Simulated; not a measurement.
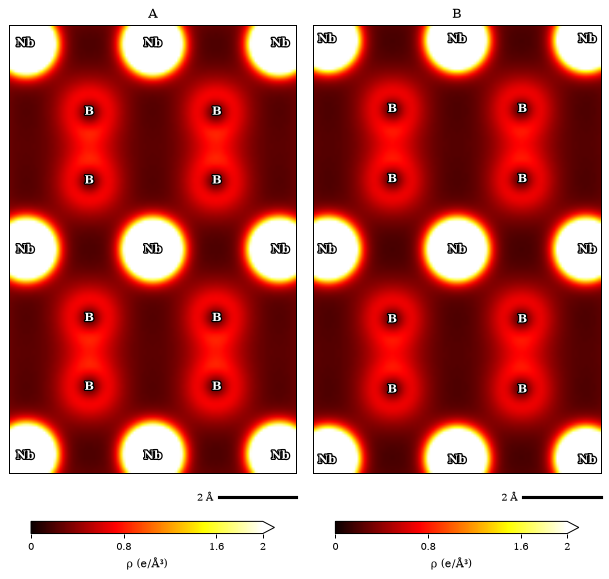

NbB2. The valence electron density of two cells that differ in size, on the (110) plane of each (indices in the axes of the calculation cell), at one length scale and on one colour scale; one has 8.9 and the other 9.5 Å³ an atom.

Computed with an electronic-structure code, Kohn-Sham DFT of a periodic cell, RPBE, built-in PAW.

The density is the valence pseudo-density of a PAW calculation; it isn't the true density close to the nuclei.

Q: Which panel shows the smaller cell, and what does the compression change?

A: Panel A is the smaller cell, by 6 % in volume. From the larger cell to the smaller, the shortest Nb–B contact goes from 2.46 to 2.41 Å, and the density at its midpoint from 0.37 to 0.41 e/Å³; B–B goes from 1.81 to 1.77 Å, and the density at its midpoint from 0.74 to 0.79 e/Å³; the pressure goes from −1.2 to 17 GPa.

Cost: two timed runs behind this (RPBE single point; inputs of 3 atoms) needed 1.9 s of wall time each, on 2 threads of Arm Neoverse N1. The hosts were shared, and the program was a development build.
